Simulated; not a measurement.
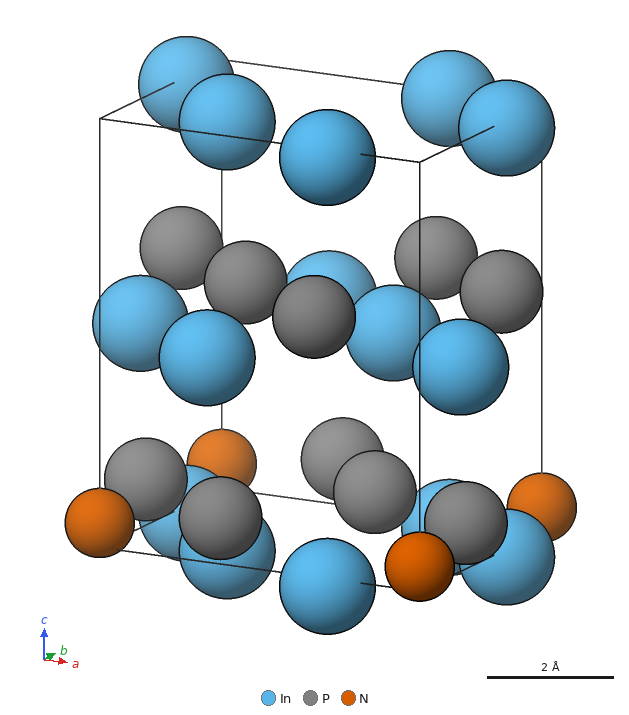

The figure gives a spheres-only picture of the atoms, viewed slightly off an axis. The parallelepiped is the conventional unit cell.

Describe the arrangement of the atoms.

- Formula: In₆P₆N.
- The lattice is primitive hexagonal and the space group P31m (No. 157).
- It has 13 atoms to the cell (6 In, 6 P, 1 N).
- The coordination shell of P holds four In in a distorted tetrahedral arrangement at about 2.6 Å. N bonds to three In at about 2.2 Å. In takes two kinds of site: 3c with four P in a tetrahedral arrangement at about 2.6 Å; 3c with four P and one N (about 2.6 Å to P, 2.2 Å to N).

The cell started as a structure listed in the Materials Project, repeated into a supercell with a point defect put in. The atoms were relaxed in a fixed cell with DFT PBE, scalar-relativistic, plane waves, PAW.

Run time: the PBE relaxation behind this (13 atoms in its input) took 71 s on 4 threads of Arm Neoverse V1, with a peak memory of 0.83 GiB. The host was shared, and the program was a development build.
